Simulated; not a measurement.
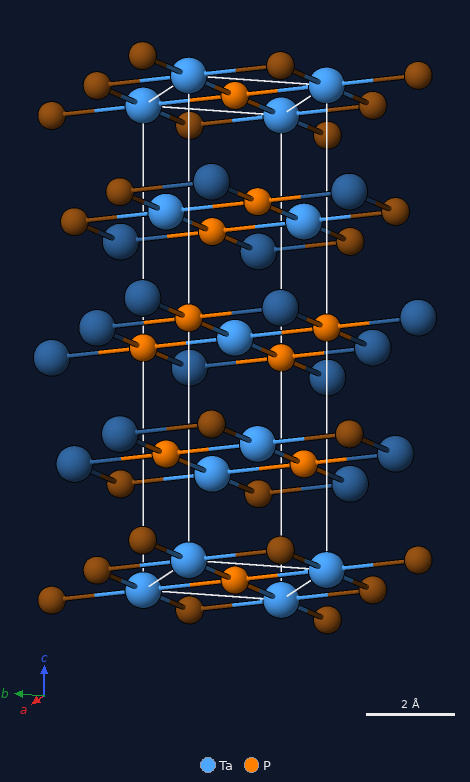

Fig. 1: The structure (ball-and-stick view of the cell 2 times as large as that of the calculation, set on its symmetry axes, seen at an oblique angle; neighbours outside the cell are drawn fainter). Near neighbours in the crystal (not all of them lie inside the picture): Ta has 4 P at 2.35 Å; P has 4 Ta at 2.35 Å.

# Single-point calculation of TaP

The run: single-point calculation of TaP (I4₁/amd, 4 atoms in the cell). Method and program: DFT, PBEsol, plane waves, PAW, spin-orbit coupling.

The structure derives from an entry of the Crystallography Open Database. The run did not end well.

**Input file**
```yaml
crystal:
  lattice:
    - [-1.6650001274, 1.6650001274, 5.6950004359]
    - [1.6650001274, -1.6650001274, 5.6950004359]
    - [1.6650001274, 1.6650001274, -5.6950004359]
  atoms:
    - { symbol: Ta, position: [0.0, 0.0, 0.0] }
    - { symbol: Ta, position: [0.75, 0.25, 0.5] }
    - { symbol: P, position: [0.5, 0.5, 0.0] }
    - { symbol: P, position: [0.25, 0.75, 0.5] }
basis:
  ecutwfc: 420
  ecutrho_ratio: 4
kpoints:
  mp_grid: { grid: [10, 10, 10] }
hamiltonian:
  xc: pbesol
scf:
  occupations: { method: gaussian, width: 0.05 }
  convergence: { dr2_threshold: 1.0e-06 }
  lower_state_search: full
output:
  forces: true
  stress: true
magnetization:
  noncollinear: true
  spin_orbit: true
```

Machine: 8 threads of Intel Xeon @ 2.50GHz (Skylake/Cascade Lake), 189 GiB of memory available, shared host.

Launched with:
```bash
dft run input.yaml --threads 8 --pin off --max-ram 15360MiB --backend cpu --events-out ev --progress --plain --runs-dir out
```

**The program's output**
```
Warning: scf.convergence.dr2_threshold = 1e-6 eV is looser than this run's default, which is 1e-7 eV or tighter. The error in the forces grows as the threshold's square root, so leave the key out unless less accurate forces are enough
Warning: output.stress: scf.convergence.dr2_threshold = 1e-6 eV is looser than the 4e-10 eV advised for a printed stress (1e-10 eV for each atom of the cell: 4). What an SCF threshold leaves in a stress goes as its square root, and in the free energy as the threshold itself, and one threshold admits the most on a small cell: of the crystals measured, under no hybrid functional and no lock of the moments, on runs that ended without the residual-converged pass, on stresses that held no estimate of that error, the worst erred by over 100 MPa in a component at 1e-7 eV an atom and by under 5 at 1e-10. Set scf.convergence.dr2_threshold to 4e-10 eV or tighter. The threshold is an SCF's pass mark: one that does not reach it within its budget of iterations ends unconverged, or closes short of it on a stop that the run arms, and scf.convergence.dr2_threshold's page says what that costs each kind of run
basis.fft_grid_basis auto: the FFT boxes are laid along the combinations [[1, 0, 1], [0, 1, 1], [0, 0, 1]] of the cell's own vectors, 3.330, 3.330 and 6.163 Å long. The dense box has 24×24×45 points. Along the cell's own vectors, as sized, it would have 45×45×45, 3.52 times as many. Of the 16 symmetry operations that the crystal satisfies within crystal.symmetry.tolerance (time reversal apart; of a slab, those that keep its plane) the dense box along the cell's own vectors carries 16, and the one as laid loses 12 of those. basis.fft_grid_basis: typed keeps the cell's own vectors: state it where this run's energies or levels are differenced outside the engine with another run's, or held beside a run that keeps those vectors.
the run goes by scf.lower_state_search full: where its kind and settings allow, a search for a lower-energy state can add stability tests and further SCF calculations, which can take many times as long as the SCF (see the manual's entry of the key); standard usually adds fewer, off none
Engine: dft, x86_64-unknown-linux-gnu
Pseudopotentials: kind: paw_fr
Pseudopotential: Ta, paw_fr, valence charge 13, recommended cutoff 420 eV (normal), Ta.paw#standard-fr
Pseudopotential: P, paw_fr, valence charge 5, recommended cutoff 420 eV (normal), P.paw#standard-fr
Functional definition: PBEsol
  exchange = pbesol_x
  correlation = pbesol_c
non-collinear run that drives no moment, with spin-orbit: no starting moment large enough to seed its density (crystal.atoms[].spin), no starting occupations that ask for one, no magnetisation constraint and no magnetic field, so the semilocal B_xc is pinned to zero
Crystal: 4 atoms, lattice volume = 63.151 Å³
Basis set: ecut = 420 eV, 1215 PW (Γ), FFT grids on a1+a3, a2+a3, a3, exchange–correlation on 48×48×90 points (8 copies of the dense FFT grid, shifted against one another)
Bands: 44, of which v1, the nominal top of the filled ones, is band 36 counted from 1 (35 counted from 0)
Symmetry: 16 space group operations + 16 with time reversal
Magnetic group: BNS 141.552 (UNI 1212), of the structure as read, at distance tolerance 4.0e-5 Å
k-points: 102 of 1000
Projection manifold: j_resolved (fully-relativistic pseudo-atomic orbitals)
Non-local potential: Ta, projectors of the file, l = 0: 3, l = 1: 4, l = 2: 4, l = 3: 2
Non-local potential: P, projectors of the file, l = 0: 2, l = 1: 4, l = 2: 4
PAW form: soft (Blöchl's): semilocal exchange-correlation on the pseudo side does not see the compensation charge
PAW frozen core: Ta, regenerated for the run's functional, and the local potential with it (the file was generated under x = pbe(κ = 0.804, μ = 0.2195149727645171), c = pbe(β = 0.06672455060314922))
PAW frozen core: P, regenerated for the run's functional, and the local potential with it (the file was generated under x = pbe(κ = 0.804, μ = 0.2195149727645171), c = pbe(β = 0.06672455060314922))
PAW one-centre angular grid: Ta, 590 points (default); XC on 64 Gauss nodes
PAW one-centre angular grid: P, 110 points (default); XC on 64 Gauss nodes
Initial density: superposition of atomic densities (chi_scale 0.1, normalization cell, long waves kept (reshape's long-wave potential 0.00 eV rms))
Initial wavefunctions: pseudopotential atomic-orbital guess
Functional: x = pbesol(κ = 0.804, μ = 0.12345679012345678), c = pbesol(β = 0.046)
SCF iter   1: F=—  HF=-21138.173389 eV  |F-HF|=—  |Δ(HF+E_count)|=         —  Δρ=4.21e-2  dr2=8.37e-1  dr2_m=0.00e0 (ungated)  ethr=3.10e-3  |M|=0.00e0 ∫|m|=0.00e0 μB  |m|>n=0.0e0 m-floor=0.0e0 τ_xc=0.0e0  β_m=0.30  ⟨swp⟩=6.2  Hψ=24794  notcnv=0  defer=54
automatic band count: the SCF goes on with 52 bands, as 44 were too few: the levels above may hold too much charge
preconditioner: auto → Kerker (q_TF=auto, 2.484 Å⁻¹)  [metal: Δε(μ)=0.011 eV  Ē_g=8.240 eV  σ=0.050 eV  W_gap=0.12  n_scr=12 (ndim 8)  ℏωp=20.9 eV  f_vac=0.000  D(μ)=2.51/eV (n_scr^D=24)]
spin=Noncollinear: Kerker preconditioning applied to the charge; magnetization (m_x, m_y, m_z) channels mix plain (no charge-response kernel on spin).
SCF iter   2: F=—  HF=-21138.071524 eV  |F-HF|=—  |Δ(HF+E_count)|=   1.02e-1  Δρ=3.21e-2  dr2=5.01e-1  dr2_m=0.00e0 (ungated)  ethr=2.32e-3  |M|=0.00e0 ∫|m|=0.00e0 μB  |m|>n=0.0e0 m-floor=0.0e0 τ_xc=0.0e0  β_m=0.65  ⟨swp⟩=1.0  Hψ=3061  notcnv=0  defer=104
SCF iter   3: F=—  HF=-21137.917271 eV  |F-HF|=—  |Δ(HF+E_count)|=   1.54e-1  Δρ=2.72e-3  dr2=4.91e-3  dr2_m=0.00e0 (ungated)  ethr=1.39e-3  |M|=0.00e0 ∫|m|=0.00e0 μB  |m|>n=0.0e0 m-floor=0.0e0 τ_xc=0.0e0  β_m=0.72  ⟨swp⟩=2.0  Hψ=3527  notcnv=0  defer=196
SCF iter   4: F=—  HF=-21137.917038 eV  |F-HF|=—  |Δ(HF+E_count)|=   2.33e-4  Δρ=1.22e-3  dr2=8.95e-4  dr2_m=0.00e0 (ungated)  ethr=1.36e-5  |M|=0.00e0 ∫|m|=0.00e0 μB  |m|>n=0.0e0 m-floor=0.0e0 τ_xc=0.0e0  β_m=0.86  ⟨swp⟩=2.2  Hψ=3790  notcnv=0  defer=956
SCF iter   5: F=—  HF=-21137.916941 eV  |F-HF|=—  |Δ(HF+E_count)|=   9.76e-5  Δρ=1.90e-4  dr2=2.48e-5  dr2_m=0.00e0 (ungated)  ethr=2.49e-6  |M|=0.00e0 ∫|m|=0.00e0 μB  |m|>n=0.0e0 m-floor=0.0e0 τ_xc=0.0e0  β_m=0.93  ⟨swp⟩=2.2  Hψ=3420  notcnv=0  defer=956
SCF iter   6: F=-21137.916937 eV  HF=-21137.916937 eV  |F-HF|=1.51e-7  |Δ(HF+E_count)|=   3.09e-6  Δρ=2.79e-5  dr2=4.08e-7  dr2_m=0.00e0 (ungated)  ethr=2.78e-9  |M|=0.00e0 ∫|m|=0.00e0 μB  |m|>n=0.0e0 m-floor=0.0e0 τ_xc=0.0e0  ⟨swp⟩=9.5  Hψ=14005  notcnv=0
SCF 1 converged in 6 iterations: F = -21137.916937 eV  dr2 = 4.08e-7
  greatest PAW one-centre occupation: 1.000 electrons in one spin orbital (limit 2), on the Ta atom at site 1 (counted from 0), in its partial waves of l = 0
Bands: 52, of which v1, the nominal top of the filled ones, is band 36 counted from 1 (35 counted from 0)
Symmetry: 1 space group operations
k-points: 1000
Projection manifold: j_resolved (fully-relativistic pseudo-atomic orbitals)
Initial density: read from a saved state, or passed on in memory by an earlier SCF of this step, an earlier step, the calling program or the single point that the run made first
iter 1 solved again at ethr=4.87e-8 eV; its pass at ethr=3.10e-3 eV (dr2=1.75e-5 eV) is discarded
SCF iter   1: F=—  HF=-21137.916937 eV  |F-HF|=—  |Δ(HF+E_count)|=         —  Δρ=2.79e-5  dr2=4.06e-7  dr2_m=2.06e-14 (ungated)  ethr=4.87e-8  |M|=1.68e-7 ∫|m|=6.04e-7 μB  |m|>n=0.0e0 m-floor=0.0e0 τ_xc=0.0e0  β_m=0.30  ⟨swp⟩=3.9  Hψ=413431  notcnv=0
preconditioner: auto → Kerker (q_TF=auto, 2.484 Å⁻¹)  [metal: Δε(μ)=0.008 eV  Ē_g=8.174 eV  σ=0.050 eV  W_gap=0.09  n_scr=12 (ndim 8)  ℏωp=20.9 eV  f_vac=0.000  D(μ)=3.26/eV (n_scr^D=32)]
spin=Noncollinear: Kerker preconditioning applied to the charge; magnetization (m_x, m_y, m_z) channels mix plain (no charge-response kernel on spin).
SCF iter   2: F=-21137.916937 eV  HF=-21137.916937 eV  |F-HF|=9.05e-8  |Δ(HF+E_count)|=   4.19e-8  Δρ=2.17e-5  dr2=2.56e-7  dr2_m=2.01e-15 (ungated)  ethr=1.13e-9  |M|=5.44e-10 ∫|m|=6.64e-8 μB  |m|>n=0.0e0 m-floor=0.0e0 τ_xc=0.0e0  ⟨swp⟩=2.0  Hψ=89472  notcnv=0
SCF 2 converged in 2 iterations: F = -21137.916937 eV  dr2 = 2.56e-7
```

**Outcome**

| quantity | value |
| --- | --- |
| outcome | stopped at the time limit |
| space group (tolerance 0.01 Å) | I4₁/amd (141) |
| wall time | 5.5 min (CPU time 41 min) |
| peak memory | 6.8 GiB |

**What went wrong**

Settings chosen away from the usual ones: scf.convergence.dr2_threshold = 1e-06, scf.lower_state_search = "full". The run was cut off by its time limit, so the output is incomplete. Warnings of the run: the SCF threshold is loose for the printed forces; the SCF threshold is looser than advised for the printed stress.
